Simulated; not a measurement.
System: AgPt, space group R-3m (No. 166).

The given structure:
```xyz
2
Lattice="1.3887 0.8017 4.6712 -1.3887 0.8017 4.6712 0.0000 -1.6035 4.6712" Properties=species:S:1:pos:R:3 pbc="T T T"
Ag    0.0000    0.0000    0.0000
Pt    0.0000    0.0000    7.0069
```

Method: plane-wave density functional theory, PAW datasets, Methfessel-Paxton smearing 0.2 eV: resistivity and Hall coefficient from the Boltzmann equation with scattering by harmonic phonons alone, displaced supercell. Level: PBEsol, no spin polarisation.

PAW set soft_2; wave cutoff 420 eV; k mesh 14×14×14; supercell (2, 2, 2); fine mesh 28×28×28.

What does the calculation give for the resistivity xx and resistivity zz against temperature? The temperature takes the values 50, 100, 200, 300, 500 K.

The resistivity xx rises from 0.294 μΩ·cm at temperature 50 K to 7.671 μΩ·cm at 500 K. The resistivity zz rises from 0.250 μΩ·cm at temperature 50 K to 6.242 μΩ·cm at 500 K. The transport lambda xx is 0.256. The transport lambda zz is 0.105.

| temperature (K) | resistivity xx (μΩ·cm) | resistivity zz (μΩ·cm) |
| --- | --- | --- |
| 50 | 0.294 | 0.250 |
| 100 | 1.207 | 0.983 |
| 200 | 2.915 | 2.365 |
| 300 | 4.523 | 3.673 |
| 500 | 7.671 | 6.242 |

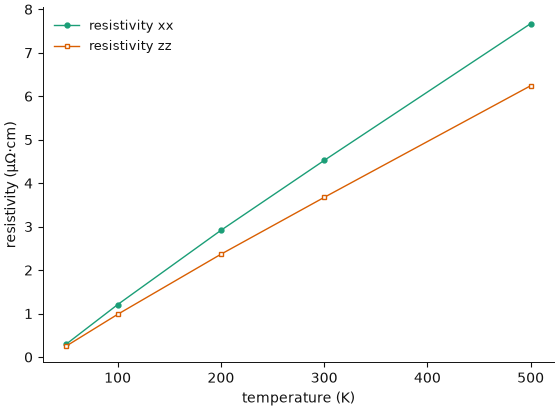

Limits of the calculation: no spin-orbit coupling, which matters for these elements; not converged in the fine mesh; small supercell, couplings not converged in it.

The PBEsol phonon run behind this took 8.4 min of wall time on 8 threads of Arm Neoverse V1, with a peak memory of 5.3 GiB. Command: `dft run input.yaml --threads 8 --pin off --max-ram 15360MiB --backend cpu --events-out ev --progress --plain --runs-dir out`. The host was shared with other jobs. The program was a development build.
